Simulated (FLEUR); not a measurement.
System: zincblende InP, space group F-43m, 2 atoms in the primitive cell.

```
In P
1.0
     0.00000    2.93050    2.93050
     2.93050    0.00000    2.93050
     2.93050    2.93050    0.00000
In P
1 1
Cartesian
  0.0000 0.0000 0.0000
  4.3957 4.3957 4.3957
```

Level of theory: r2SCAN, all-electron, no spin polarisation, no spin-orbit coupling, 8×8×8 k mesh, Fermi-Dirac smearing of 0.05 eV; code FLEUR MaX-R8.1 (later development tree).

What does the calculation give for the electronic structure? The path is Γ–X–W–K–Γ–L–U–W–L–K|U–X.

The bands leave a gap. The gap along this path is 1.17 eV and direct: both edges lie at Γ. Three bands meet at the valence-band top at Γ: it is triply degenerate (spin aside). The direct gaps are 4.65 eV at K, 4.41 eV at X and 1.17 eV at Γ.

The meta-GGA is that of a development version, with a GGA for the radial functions and cores and without core tails. Spin-orbit coupling is left out, which matters for In. LDA, GGA and most meta-GGA functionals understate gaps.

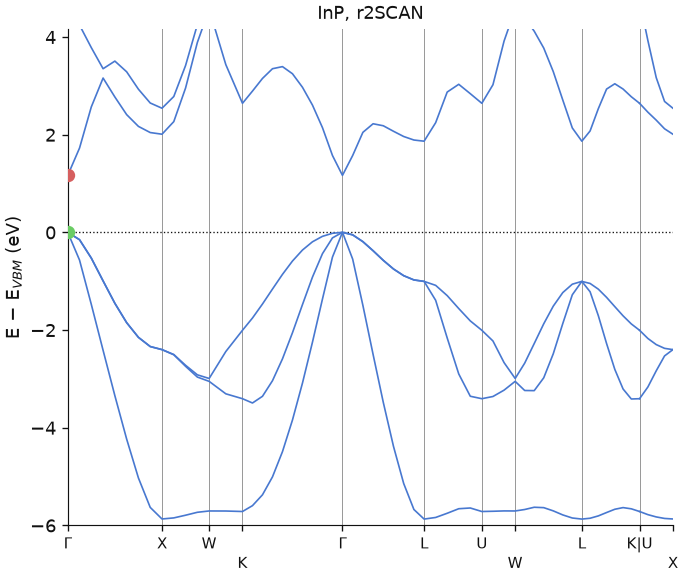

Band structure. Energies are counted from the top of the valence band. The path has few k points, so lines between them are rough.

Cost: the r2SCAN band structure behind this (2 atoms in its input) took 6.9 min of wall time on one thread of Intel Xeon at 2.5 GHz (Skylake/Cascade Lake). Command: `inpgen -f crystal.txt -profile fastHighL; fleur_MPI; fleur_MPI (bands)`. The host was shared with other jobs, which can slow a run.
